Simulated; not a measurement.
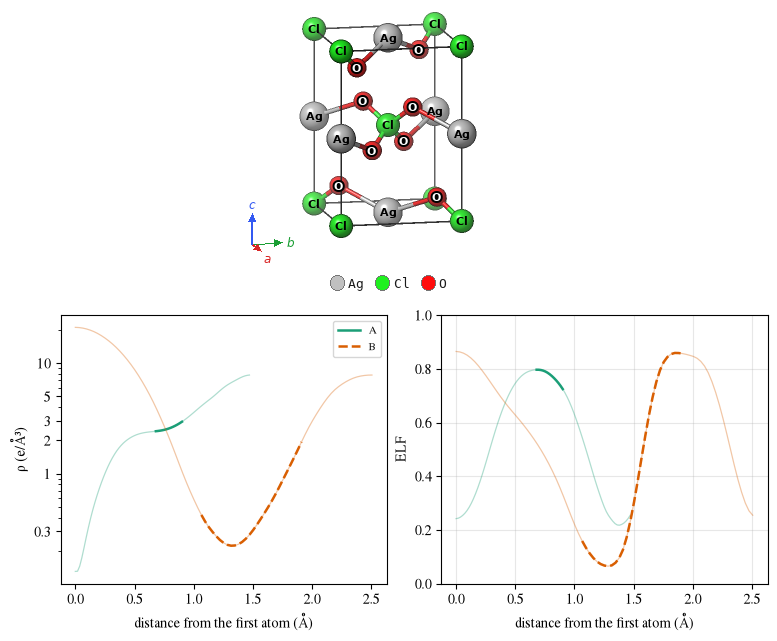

The picture shows: AgClO$_{4}$. Valence charge density (pseudo) and electron localisation function along straight lines between neighbouring atoms. Thin, pale parts lie inside the atomic spheres. The structure is drawn too.

Space group I-42m.

Method: DFT PBE, scalar-relativistic, plane waves, PAW.

Core electrons are frozen (PAW), and the valence fields are smoothed inside the atomic spheres.

Which curve belongs to which contact (Ag–O and Cl–O)? The first atom named is at distance zero.

Curve A: Cl–O (1.47 Å): ρ is about 2.5 e/Å³ halfway; the ELF peaks at about 0.80 between the atoms: localised, covalent bonding. Curve B: Ag–O (2.51 Å): ρ at the midpoint is about 0.24 e/Å³; the ELF peaks at about 0.85 in the valence shell of O, 0.7 Å from its nucleus, and drops to about 0.05 between the two atoms (no shared electron pair shows on this line).

Run time: a run of the PBE cell relaxation behind this (6 atoms in its input) took 2.2 min of wall time on one thread of Arm Neoverse V1. The host was shared, so the time is rough. The program was a development build.
